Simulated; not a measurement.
## Geometry relaxation, with input and output: WSi2 (part 1 of 2)

System: WSi2 (slab, 12 atoms in the cell).
Method: DFT PBEsol, scalar-relativistic, plane waves, PAW, no spin polarisation.

The structure derives from an entry of the Crystallography Open Database. The input holds or restrains some coordinates. It belongs to a series of runs on one base structure; here: clean slab, lower half held.

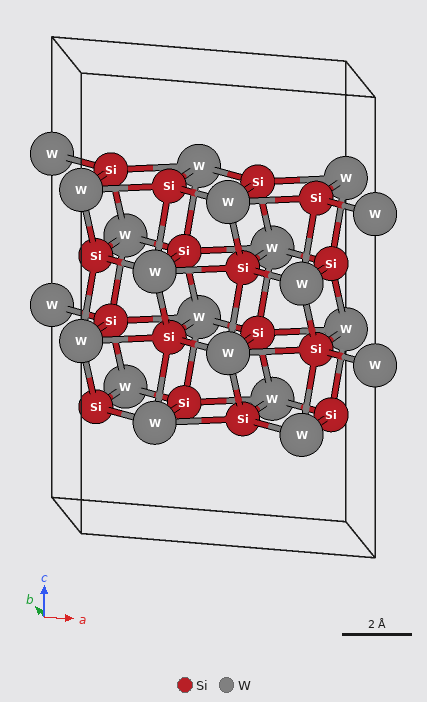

Figure 1. The starting structure (ball-and-stick view of the 2 × 1 repeat of the cell, with the vacuum cut short, seen slightly off an axis). An atom can appear more than once, as a periodic image.

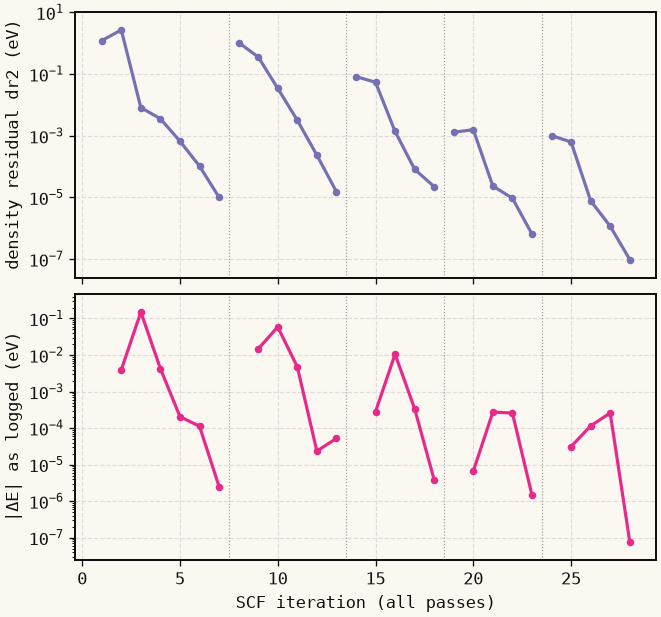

Figure 2. Convergence of the self-consistent field: density residual dr2 and size of the energy change against the SCF iteration. The dotted lines part the SCF passes of the relaxation: geometry steps, rejected trials and re-solves on a re-selected basis. The 5 passes take 5 to 7 iterations each, 28 in all.

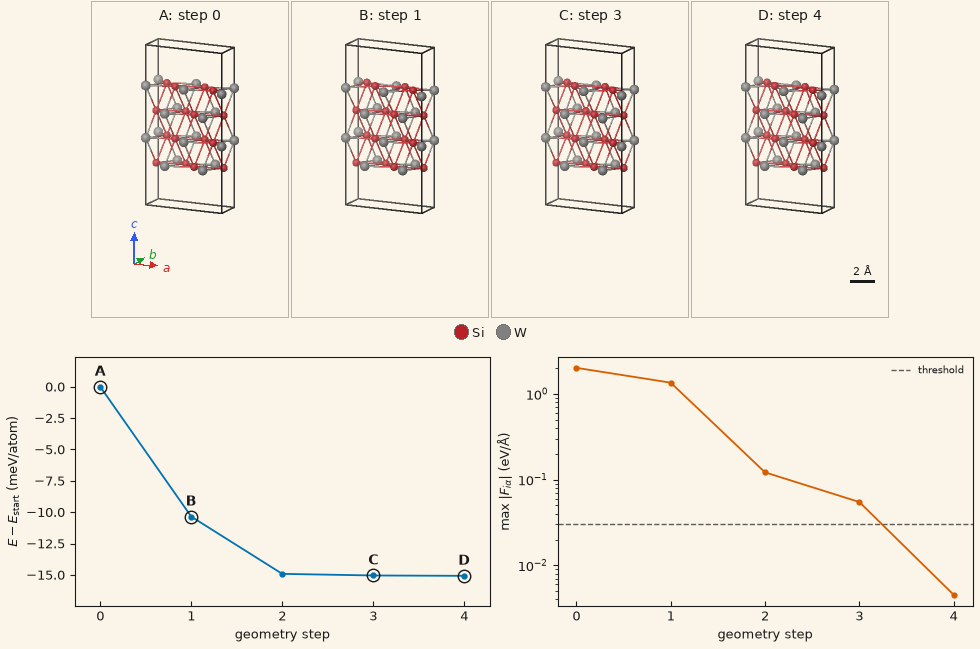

Figure 3. Frames of the restrained relaxation (ball-and-stick view of the 2 × 1 repeat of the cell, with the vacuum cut short, seen slightly off an axis) above the curves, on which the letters mark them (the first geometry is step 0 here and step 1 in the log).

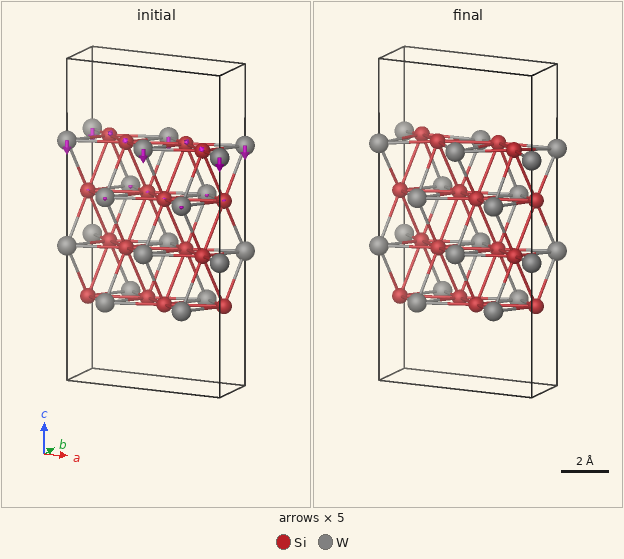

Figure 4. Before (left) and after (right) the restrained relaxation, at one scale (ball-and-stick view of the 2 × 1 repeat of the cell, with the vacuum cut short, seen slightly off an axis). The pink arrows give the displacements, magnified 5 times. After 4 geometry steps the energy has fallen by 15.1 meV per atom. Largest force component left free by the constraints: 2 eV/Å at the start, 0.0045 eV/Å at the end. W12 moves most: 0.13 Å. By element the largest moves are W 0.13 Å, Si 0.05 Å. The cell doesn't change. Distances before and after: Si7–W12 2.608 → 2.487 Å, Si10–Si11 2.587 → 2.523 Å, W9–Si10 2.608 → 2.657 Å, Si10–W12 2.614 → 2.651 Å. (Atoms are counted from 1 in the order of the input.)

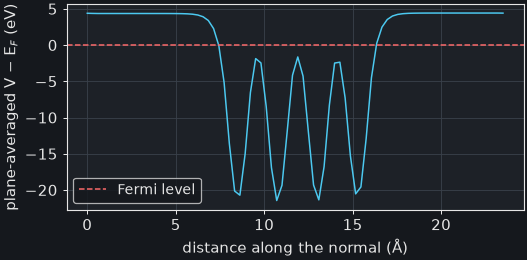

Figure 5. Plane average of the electrostatic potential energy of an electron across the cell, from the Fermi level. The vacuum level lies 4.43 eV above the Fermi level on the upper side and 4.37 eV on the lower.

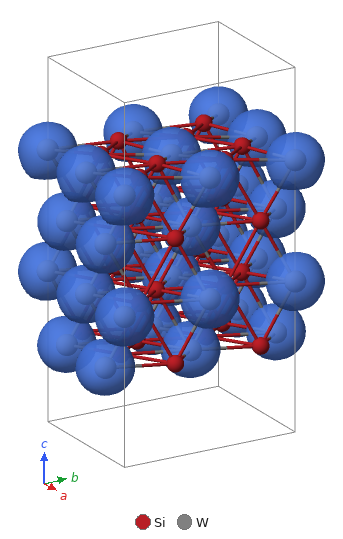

Figure 6. Isosurface of the valence pseudo-density at 0.6 e/Å³ (blue), seen slightly off an axis. Sticks mark near contacts. At this value the density breaks into separate islands; it holds about 45 % of the electrons treated as valence (semicore included). It is pinched off along the Si–W (2.49 Å), Si–Si (2.52 Å), Si–W (2.58 Å) and Si–Si (2.59 Å) contacts. On the grid the lowest density along these lines, outside the cores, is 0.5 e/Å³ (Si–W, 2.49 Å), 0.36 e/Å³ (Si–Si, 2.52 Å), 0.44 e/Å³ (Si–W, 2.58 Å) and 0.33 e/Å³ (Si–Si, 2.59 Å). The plotted fields are those of the smooth pseudo-waves, so they aren't physical inside the PAW spheres.

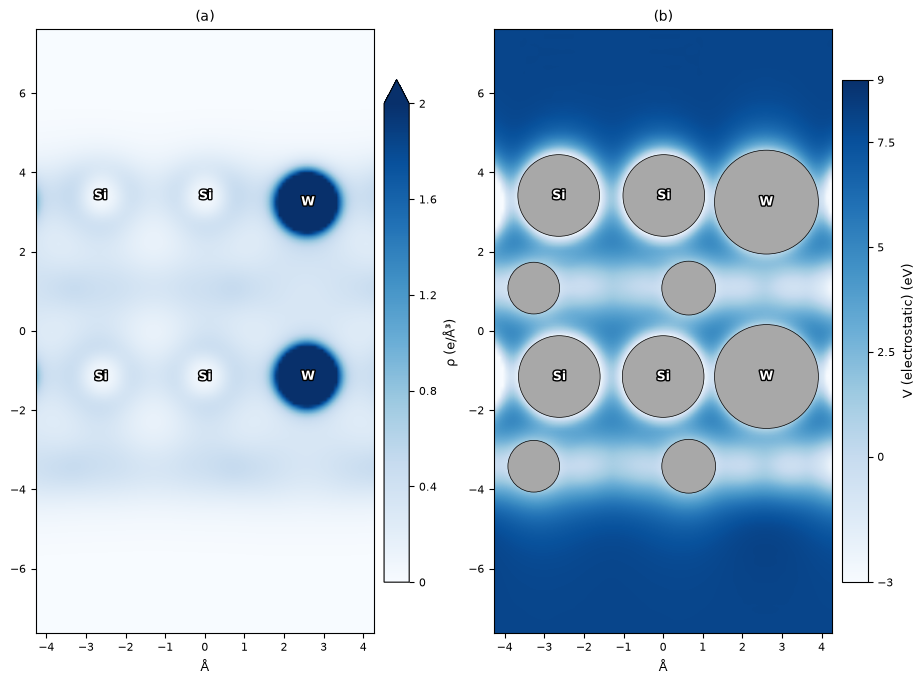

Figure 7. (a) valence electron density; (b) electrostatic potential energy of an electron on the (110) plane of the calculation cell, a cut from vacuum to vacuum. Grey discs, where drawn, cover atomic cores. Atoms in the plane: Si and W. Si–W (2.61 Å): ρ at the midpoint is about 0.42 e/Å³. Si–Si (2.62 Å): the density is about 0.33 e/Å³ at the midpoint, a local maximum along the line. The density dies away to nearly zero in the vacuum.

These pictures come from the run below.

## The input
```yaml
crystal:
  lattice:
    - [4.5290183165, 0.0, 0.0]
    - [-2.2645091583, 3.9078662618, 0.0]
    - [0.0, 0.0, 23.7935274748]
  atoms:
    - { symbol: Si, position: [0.1655010553, 0.3310021106, 0.3572400103] }
    - { symbol: Si, position: [0.8344989447, 0.6689978894, 0.3572400103] }
    - { symbol: W, position: [0.5, 0.0, 0.3572400103] }
    - { symbol: Si, position: [0.6655010553, 0.3310021106, 0.4524133368] }
    - { symbol: Si, position: [0.3344989447, 0.6689978894, 0.4524133368] }
    - { symbol: W, position: [0.0, 0.0, 0.4524133368] }
    - { symbol: Si, position: [0.1655010553, 0.3310021106, 0.5475866632] }
    - { symbol: Si, position: [0.8344989447, 0.6689978894, 0.5475866632] }
    - { symbol: W, position: [0.5, 0.0, 0.5475866632] }
    - { symbol: Si, position: [0.6655010553, 0.3310021106, 0.6427599897] }
    - { symbol: Si, position: [0.3344989447, 0.6689978894, 0.6427599897] }
    - { symbol: W, position: [0.0, 0.0, 0.6427599897] }
basis:
  ecutwfc: 420
kpoints:
  mp_grid: { grid: [7, 7, 1] }
hamiltonian:
  xc: pbesol
scf:
  occupations: { method: gaussian, width: 0.1 }
output:
  forces: true
  eigenvalues: true
  write_density: true
  write_potential: true
  elf: true
  volumetric_format: npy
relax:
  adjacent_minimum: "off"
  f_tol: 0.03
  max_steps: 70
  constraints: [{ sites: [0, 1, 2, 3, 4, 5] }]
efield:
  axis: 3
  dipole_correction: true
  ramp_width: 0.04
```

Launch command:
```bash
dft run input.yaml --threads 2 --pin off --max-ram 5120MiB --backend cpu --events-out ev --progress --plain --runs-dir out
```

## What the program printed
```
Engine: dft, aarch64-unknown-linux-gnu
Pseudopotentials: kind: paw
Pseudopotential: Si, paw, valence charge 4, recommended cutoff 420 eV (normal), Si.paw
Pseudopotential: W, paw, valence charge 14, recommended cutoff 420 eV (normal), W.paw
Functional definition: PBEsol
  exchange = pbesol_x
  correlation = pbesol_c
Crystal: 12 atoms, lattice volume = 421.117 Å³
Basis set: ecut = 420 eV, 8217 PW (Γ), exchange–correlation on 64×64×320 points (8 copies of the dense FFT grid, shifted against one another)
Bands: 56, of which v1, the nominal top of the filled ones, is band 44 counted from 1 (43 counted from 0)
Symmetry: 4 space group operations
k-points: 16 of 49
Non-local potential: Si, projectors of the file, l = 0: 2, l = 1: 2, l = 2: 2
Non-local potential: W, projectors of the file, l = 0: 3, l = 1: 2, l = 2: 2, l = 3: 1
PAW form: soft (Blöchl's): semilocal exchange-correlation on the pseudo side does not see the compensation charge
PAW frozen core: Si, regenerated for the run's functional, and the local potential with it (the file was generated under x = pbe(κ = 0.804, μ = 0.2195149727645171), c = pbe(β = 0.06672455060314922))
PAW frozen core: W, regenerated for the run's functional, and the local potential with it (the file was generated under x = pbe(κ = 0.804, μ = 0.2195149727645171), c = pbe(β = 0.06672455060314922))
PAW one-centre angular grid: Si, 110 points (default); XC on 64 Gauss nodes
PAW one-centre angular grid: W, 590 points (default); XC on 64 Gauss nodes
Initial density: superposition of atomic densities (neutral atoms: chi_scale 0, normalization atom), corrected by the library's trained network
Initial wavefunctions: pseudopotential atomic-orbital guess
Functional: x = pbesol(κ = 0.804, μ = 0.12345679012345678), c = pbesol(β = 0.046)
SCF iter   1: F=—  HF=-45997.807761 eV  |F-HF|=—  |Δ(HF+E_count)|=         —  Δρ=6.74e-3  dr2=1.21e0  ethr=1.77e-3  p=0.000 e·Å  D=4.14e-14 V/Å  ΔV_dip=-0.00 eV  dr2_dipole=1.07e-8  V_vac-E_F(+/−)=4.40/4.40 eV  ⟨swp⟩=11.4  Hψ=5391  notcnv=0
efield: sawtooth ramp at fractional position 0.9800 (placed from the atoms, in the widest stretch of the axis that holds none; the zero of the levels goes with the place), width 0.0400; the density the first Hamiltonian is built on has a dipole p = 0.000 e·Å; the dipole correction subtracts the counter field D = 4.14e-14 V/Å, which shifts the + side's vacuum level by -0.00 eV against the − side's; the planar-averaged density in the ramp window peaks in size at 2.3e-5 e/Å³
preconditioner: auto → LDOS  [metal: Δε(μ)=0.035 eV  Ē_g=6.841 eV  σ=0.100 eV  W_gap=0.19  n_scr=80 (ndim 8)  ℏωp=13.5 eV  f_vac=0.536  D(μ)=5.07/eV (n_scr^D=10)  β→1.0]
SCF iter   2: F=—  HF=-45997.811704 eV  |F-HF|=—  |Δ(HF+E_count)|=   3.94e-3  Δρ=8.61e-3  dr2=2.69e0  ethr=1.38e-3  p=-0.000 e·Å  D=-1.34e-6 V/Å  ΔV_dip=0.00 eV  dr2_dipole=6.73e-8  V_vac-E_F(+/−)=4.25/4.25 eV  ⟨swp⟩=3.8  Hψ=1610  notcnv=1  defer=66
SCF iter   3: F=—  HF=-45997.661891 eV  |F-HF|=—  |Δ(HF+E_count)|=   1.50e-1  Δρ=1.61e-3  dr2=8.17e-3  ethr=1.38e-3  p=0.000 e·Å  D=2.80e-7 V/Å  ΔV_dip=-0.00 eV  dr2_dipole=1.63e-10  V_vac-E_F(+/−)=4.40/4.40 eV  ⟨swp⟩=2.7  Hψ=1187  notcnv=0  defer=66
SCF iter   4: F=—  HF=-45997.666144 eV  |F-HF|=—  |Δ(HF+E_count)|=   4.25e-3  Δρ=5.11e-4  dr2=3.56e-3  ethr=9.29e-6  p=0.000 e·Å  D=3.49e-7 V/Å  ΔV_dip=-0.00 eV  dr2_dipole=5.80e-11  V_vac-E_F(+/−)=4.39/4.39 eV  ⟨swp⟩=2.9  Hψ=1903  notcnv=0  defer=63
SCF iter   5: F=—  HF=-45997.665939 eV  |F-HF|=—  |Δ(HF+E_count)|=   2.05e-4  Δρ=2.23e-4  dr2=6.67e-4  ethr=4.05e-6  p=0.000 e·Å  D=1.49e-7 V/Å  ΔV_dip=-0.00 eV  dr2_dipole=1.66e-11  V_vac-E_F(+/−)=4.37/4.37 eV  ⟨swp⟩=2.7  Hψ=1471  notcnv=0  defer=63
SCF iter   6: F=—  HF=-45997.665827 eV  |F-HF|=—  |Δ(HF+E_count)|=   1.12e-4  Δρ=7.60e-5  dr2=1.04e-4  ethr=7.58e-7  p=0.000 e·Å  D=1.17e-7 V/Å  ΔV_dip=-0.00 eV  dr2_dipole=3.67e-12  V_vac-E_F(+/−)=4.37/4.37 eV  ⟨swp⟩=2.8  Hψ=1562  notcnv=0  defer=63
SCF iter   7: F=-45997.665828 eV  HF=-45997.665830 eV  |F-HF|=1.87e-6  |Δ(HF+E_count)|=   2.49e-6  Δρ=3.06e-5  dr2=1.01e-5  ethr=2.56e-8  p=0.000 e·Å  D=5.02e-8 V/Å  ΔV_dip=-0.00 eV  dr2_dipole=2.65e-13  V_vac-E_F(+/−)=4.36/4.36 eV  ⟨swp⟩=26.9  Hψ=10968  notcnv=0
SCF 1 converged in 7 iterations: F = -45997.665828 eV  dr2 = 1.01e-5
  greatest PAW one-centre occupation: 1.000 electrons in one spin orbital (limit 2), on the W atom at site 8 (counted from 0), in its partial waves of l = 0
relax step   1: F+E_penalty+E_count = -45997.66582784 eV  Δ(F+E_penalty+E_count) = +0.000e0 eV  max|allowed force component| = 2.018e0 eV/Å  Δτ_max = 0.0000 Å  (7 SCF iters, dr2 threshold 2.25e-5 eV, accepted)
Initial density: handed on by an earlier stage of this run
Initial wavefunctions: those handed on with the density
iter 1 solved again at ethr=1.15e-3 eV; its pass at ethr=3.10e-3 eV (dr2=1.01e0 eV) is discarded
SCF iter   1: F=—  HF=-45997.868066 eV  |F-HF|=—  |Δ(HF+E_count)|=         —  Δρ=6.87e-3  dr2=1.05e0  ethr=1.15e-3  p=-0.000 e·Å  D=-3.37e-8 V/Å  ΔV_dip=0.00 eV  dr2_dipole=2.50e-1  V_vac-E_F(+/−)=4.43/4.43 eV  ⟨swp⟩=2.0  Hψ=3533  notcnv=0  defer=67
efield: sawtooth ramp at fractional position 0.9800 (handed on by an earlier solve), width 0.0400; the density the first Hamiltonian is built on has a dipole p = -0.000 e·Å; the dipole correction subtracts the counter field D = -3.37e-8 V/Å, which shifts the + side's vacuum level by +0.00 eV against the − side's; the planar-averaged density in the ramp window peaks in size at 1.1e-6 e/Å³
preconditioner: auto → LDOS  [metal: Δε(μ)=0.023 eV  Ē_g=6.901 eV  σ=0.100 eV  W_gap=0.13  n_scr=80 (ndim 8)  ℏωp=13.5 eV  f_vac=0.538  D(μ)=6.56/eV (n_scr^D=30)  β→1.0]
SCF iter   2: F=—  HF=-45997.853380 eV  |F-HF|=—  |Δ(HF+E_count)|=   1.47e-2  Δρ=4.23e-3  dr2=3.59e-1  ethr=1.15e-3  p=0.005 e·Å  D=2.33e-3 V/Å  ΔV_dip=-0.06 eV  dr2_dipole=2.66e-5  V_vac-E_F(+/−)=4.29/4.34 eV  ⟨swp⟩=3.1  Hψ=1518  notcnv=0  defer=67
SCF iter   3: F=—  HF=-45997.794720 eV  |F-HF|=—  |Δ(HF+E_count)|=   5.87e-2  Δρ=1.29e-3  dr2=3.44e-2  ethr=4.08e-4  p=-0.006 e·Å  D=-2.50e-3 V/Å  ΔV_dip=0.06 eV  dr2_dipole=2.94e-3  V_vac-E_F(+/−)=4.44/4.38 eV  ⟨swp⟩=2.6  Hψ=1506  notcnv=0  defer=68
SCF iter   4: F=—  HF=-45997.789959 eV  |F-HF|=—  |Δ(HF+E_count)|=   4.76e-3  Δρ=3.74e-4  dr2=3.19e-3  ethr=3.91e-5  p=-0.004 e·Å  D=-1.80e-3 V/Å  ΔV_dip=0.04 eV  dr2_dipole=9.87e-4  V_vac-E_F(+/−)=4.43/4.38 eV  ⟨swp⟩=3.0  Hψ=1627  notcnv=0  defer=74
SCF iter   5: F=—  HF=-45997.789982 eV  |F-HF|=—  |Δ(HF+E_count)|=   2.34e-5  Δρ=1.37e-4  dr2=2.36e-4  ethr=3.63e-6  p=-0.005 e·Å  D=-2.11e-3 V/Å  ΔV_dip=0.05 eV  dr2_dipole=3.29e-5  V_vac-E_F(+/−)=4.44/4.39 eV  ⟨swp⟩=2.1  Hψ=1224  notcnv=0  defer=74
SCF iter   6: F=-45997.790037 eV  HF=-45997.790034 eV  |F-HF|=2.72e-6  |Δ(HF+E_count)|=   5.19e-5  Δρ=4.94e-5  dr2=1.54e-5  ethr=1.14e-7  p=-0.005 e·Å  D=-2.32e-3 V/Å  ΔV_dip=0.06 eV  dr2_dipole=6.67e-7  V_vac-E_F(+/−)=4.44/4.39 eV  ⟨swp⟩=29.1  Hψ=11857  notcnv=0
SCF 2 converged in 6 iterations: F = -45997.790037 eV  dr2 = 1.54e-5
relax step   2: F+E_penalty+E_count = -45997.79003664 eV  Δ(F+E_penalty+E_count) = -1.242e-1 eV  max|allowed force component| = 1.355e0 eV/Å  Δτ_max = 0.1987 Å  (6 SCF iters, dr2 threshold 1.00e-4 eV, accepted)
SCF iter   1: F=—  HF=-45997.855997 eV  |F-HF|=—  |Δ(HF+E_count)|=         —  Δρ=2.37e-3  dr2=8.27e-2  ethr=1.37e-3  p=-0.005 e·Å  D=-2.32e-3 V/Å  ΔV_dip=0.06 eV  dr2_dipole=1.14e-2  V_vac-E_F(+/−)=4.44/4.38 eV  ⟨swp⟩=3.9  Hψ=1617  notcnv=0  defer=72
efield: sawtooth ramp at fractional position 0.9800 (handed on by an earlier solve), width 0.0400; the density the first Hamiltonian is built on has a dipole p = -0.005 e·Å; the dipole correction subtracts the counter field D = -2.32e-3 V/Å, which shifts the + side's vacuum level by +0.06 eV against the − side's; the planar-averaged density in the ramp window peaks in size at 1.3e-7 e/Å³
preconditioner: auto → LDOS  [metal: Δε(μ)=0.052 eV  Ē_g=6.856 eV  σ=0.100 eV  W_gap=0.27  n_scr=80 (ndim 8)  ℏωp=13.5 eV  f_vac=0.536  D(μ)=5.79/eV (n_scr^D=10)  β→1.0]
SCF iter   2: F=—  HF=-45997.855717 eV  |F-HF|=—  |Δ(HF+E_count)|=   2.80e-4  Δρ=1.64e-3  dr2=5.43e-2  ethr=9.39e-5  p=-0.009 e·Å  D=-4.07e-3 V/Å  ΔV_dip=0.10 eV  dr2_dipole=2.21e-5  V_vac-E_F(+/−)=4.48/4.39 eV  ⟨swp⟩=3.1  Hψ=1916  notcnv=0  defer=65
SCF iter   3: F=—  HF=-45997.845151 eV  |F-HF|=—  |Δ(HF+E_count)|=   1.06e-2  Δρ=3.46e-4  dr2=1.38e-3  ethr=6.17e-5  p=-0.005 e·Å  D=-2.26e-3 V/Å  ΔV_dip=0.05 eV  dr2_dipole=7.27e-5  V_vac-E_F(+/−)=4.43/4.38 eV  ⟨swp⟩=2.0  Hψ=1347  notcnv=0  defer=65
SCF iter   4: F=—  HF=-45997.844814 eV  |F-HF|=—  |Δ(HF+E_count)|=   3.38e-4  Δρ=1.05e-4  dr2=8.18e-5  ethr=1.57e-6  p=-0.006 e·Å  D=-2.74e-3 V/Å  ΔV_dip=0.07 eV  dr2_dipole=4.04e-7  V_vac-E_F(+/−)=4.44/4.38 eV  ⟨swp⟩=3.1  Hψ=1689  notcnv=0  defer=65
SCF iter   5: F=-45997.844803 eV  HF=-45997.844818 eV  |F-HF|=1.44e-5  |Δ(HF+E_count)|=   3.80e-6  Δρ=4.12e-5  dr2=2.24e-5  ethr=9.30e-8  p=-0.007 e·Å  D=-2.80e-3 V/Å  ΔV_dip=0.07 eV  dr2_dipole=2.96e-6  V_vac-E_F(+/−)=4.44/4.37 eV  ⟨swp⟩=28.6  Hψ=11923  notcnv=0
SCF 3 converged in 5 iterations: F = -45997.844803 eV  dr2 = 2.24e-5
  greatest PAW one-centre occupation: 1.000 electrons in one spin orbital (limit 2), on the W atom at site 5 (counted from 0), in its partial waves of l = 0
relax step   3: F+E_penalty+E_count = -45997.84480315 eV  Δ(F+E_penalty+E_count) = -5.477e-2 eV  max|allowed force component| = 1.217e-1 eV/Å  Δτ_max = 0.0657 Å  (5 SCF iters, dr2 threshold 1.00e-4 eV, accepted)
```
